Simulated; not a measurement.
**MnCl₂: densities and their changes**

Space group R-3m; not relaxed (largest force 0.6 eV/Å); spin-polarised. Net moment 5.0 μB in the 3-atom cell of the calculation; other magnetic orders weren't tried.

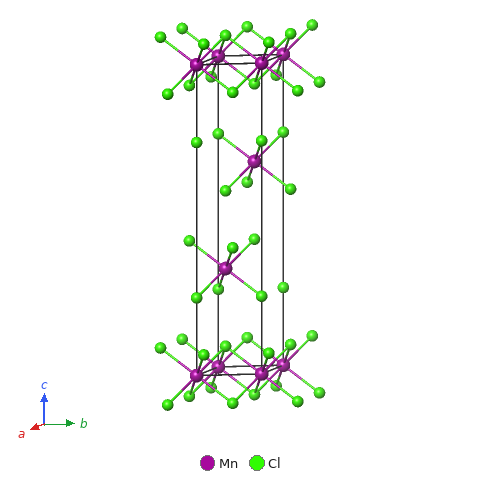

The conventional cell.

```xyz
9
Lattice="3.6860 0.0000 0.0000 -1.8430 3.1922 0.0000 0.0000 0.0000 17.4700" Properties=species:S:1:pos:R:3 pbc="T T T"
Mn    1.8430    1.0640    5.8233
Mn    0.0000    2.1281   11.6467
Mn    0.0000    0.0000    0.0000
Cl    1.8430    1.0640   10.1908
Cl    0.0000    2.1281   16.0142
Cl    0.0000    0.0000    4.3675
Cl    0.0000    0.0000   13.1025
Cl    1.8430    1.0640    1.4558
Cl    0.0000    2.1281    7.2792
```

These are results of an electronic-structure code, DFT r2SCAN, scalar-relativistic, plane waves, PAW, not measurements.

Core electrons are frozen (PAW), so the maps are meaningful between the atoms, not at the nuclei.

Part 1: Bonding charge

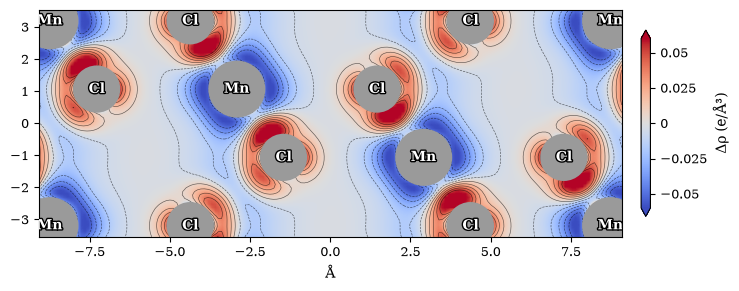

*Deformation density (self-consistent density less superposed neutral spherical atoms): a map on the (110) plane of the conventional cell, with grey discs over the atomic cores. Cores are masked to 0.9 Å (Mn) and 0.7 Å (Cl).*

What does the deformation density say about the bonding?

Cl–Mn (2.58 Å): Δρ is +0.03 e/Å³ at the midpoint.
- Over the whole cell, outside the masked cores, the largest gain, 0.09 e/Å³, lies 0.9 Å from a chlorine nucleus, and the largest loss, 0.06 e/Å³, lies 1.0 Å from a manganese nucleus.
- In all about 0.20 e an atom is rearranged against the free atoms.
- Bader charges: Mn +1.43 and Cl −0.71 e.

Part 2: One group of states

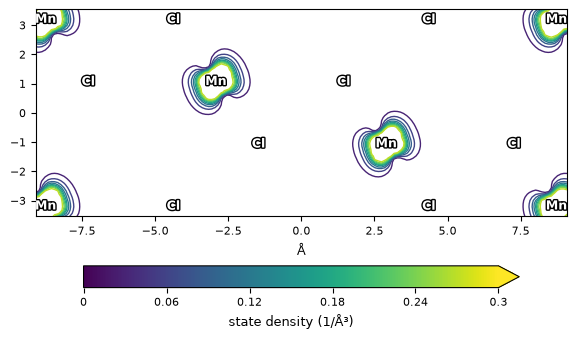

Density of the Kohn–Sham states from +2.9 to +3.5 eV about the valence-band maximum (the bottom of the conduction band), scaled to one electron a cell: a map on the (110) plane of the conventional cell.

Which atoms and orbitals make up these states?

Löwdin projections on the PAW files' atomic orbitals give Mn 3d (over 95 %).
In space (atomic cells sized by Bader volumes) the density divides as Mn about 75 % and Cl about 25 %. The two measures disagree here: the projection uses a minimal set of atomic orbitals, while the spatial cells share out diffuse density by volume.
It nearly vanishes midway along the shortest Cl–Mn contact.
Its net spin polarisation is −100 % (up less down).
Little of the density lies between the atoms' surroundings.

Part 3: Moving an atom

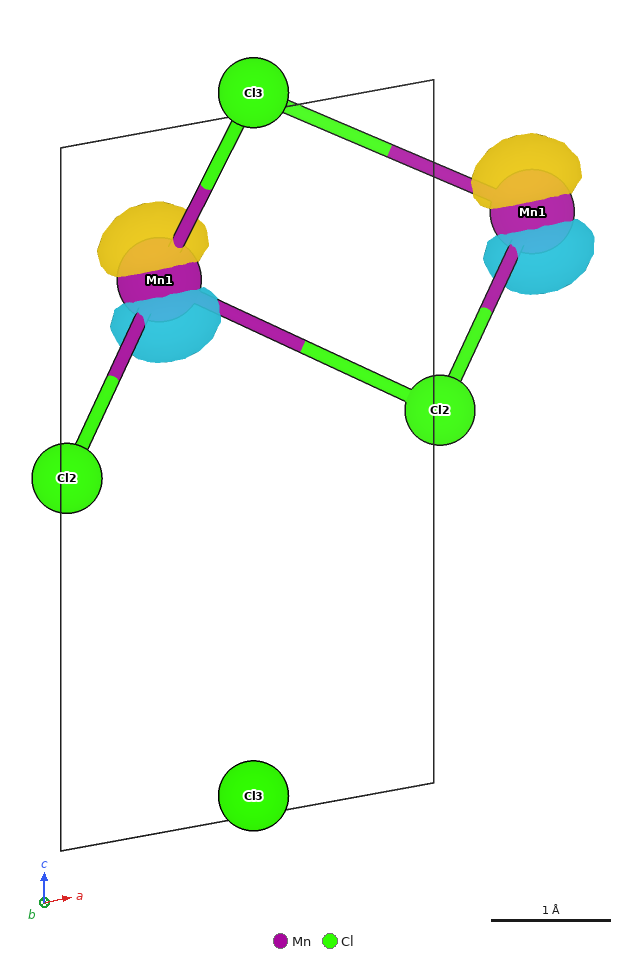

MnCl₂: one atom of the 3-atom cell (and its periodic copies) was moved a little. Density after less density before, yellow at +0.8 and cyan at −0.8 e/Å³, seen along the b axis; cell a = 3.69 Å, b = 3.69 Å, c = 6.20 Å, α = 72.71°, β = 72.71°, γ = 60.00°. The lobes lie largely inside the PAW sphere, where the density is a smoothed one.

Not relaxed before the move (largest force component 0.6 eV/Å).

Find the displaced atom and its direction.

Mn1 moved towards the yellow lobe, upwards in the picture. In the run the shift was 0.05 Å roughly along [0 −1 2] in the axes of the cell drawn.

How much does the computed force on the atom change?

The force on it changes by 0.34 eV/Å along the move, against it: a stiffness of about 6.8 eV/Å² for this sublattice shift.

Part 4: Change of volume

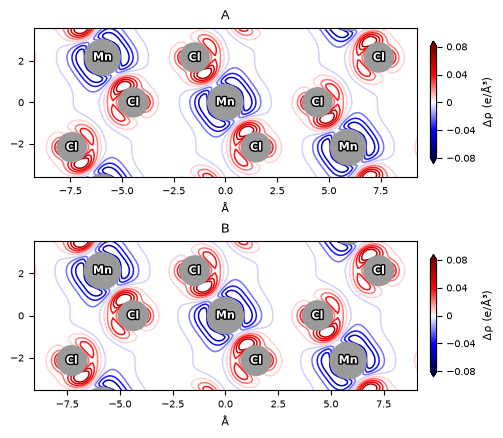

MnCl₂: deformation density on the (110) plane of the conventional cell at two volumes, with the same fractional coordinates and one colour scale. Grey discs cover the cores. Panel A has 106 % of the volume of panel B.

What changes between the database cell and the scaled one?

From B to A, Cl–Mn goes from 2.58 to 2.63 Å, and Δρ at its midpoint from +0.034 to +0.031 e/Å³.
- The pressure is −1.6 GPa in B and −4.0 GPa in A.
- Bader charges in B: Mn +1.43 and Cl −0.71 e; in A: Mn +1.43 and Cl −0.72 e.
- The rearranged charge is 0.20 e an atom in B and 0.21 e in A.
- The net moment is 5.00 μB a cell in B and 5.00 μB in A.
- The scaled cell isn't relaxed: forces reach 0.8 eV/Å.

Part 5: Doping

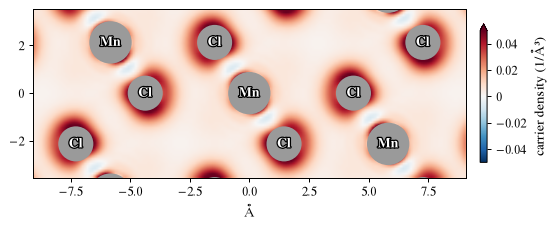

*Where the hole sits when 0.2 electron is taken from the 3-atom cell of the calculation (uniform compensating background, atoms fixed); the change of density for each carrier, counted positive where the carrier is: a map on the (110) plane of the conventional cell, with grey discs over the atomic cores. Cores are masked to 0.9 Å (Mn) and 0.7 Å (Cl).*

Where does the doped charge go?

Summed over atomic cells sized by the Bader volumes, the hole divides as Cl about 75 % and Mn about 25 %; the most favoured element is Mn, which fills 15 % of the volume.
Over the whole cell, outside the cores, it is densest at the edge of the masked core of Cl.
The counter-flow of charge adds up to under 0.1 e for each carrier.
These are shares of the net change, screening included; the states that take the carrier can be more concentrated.
This is very heavy doping, far beyond the dilute limit.
The cell's moment goes from 5.00 to 4.80 μB.

Part 6: Putting it together

Charge passes from Mn (Pauling electronegativity 1.55) to Cl (3.16), the direction that the scale predicts; the Bader charges fall short of whole formal charges, as they usually do. The two pressures give a mean stiffness −ΔP/Δln V of about 42 GPa over this range, with the atoms held at their fractional positions.

Cost: 5 timed runs behind this (inputs of 3 atoms) needed 64 s to 4.1 min of wall time each (median 2.5 min), on 2 threads of Arm Neoverse N1. Launch command: `dft run input.yaml --threads 2 --pin off --max-ram 4096MiB --backend cpu --events-out ev --progress --plain --runs-dir out`. The hosts were shared, and the program was a development build.
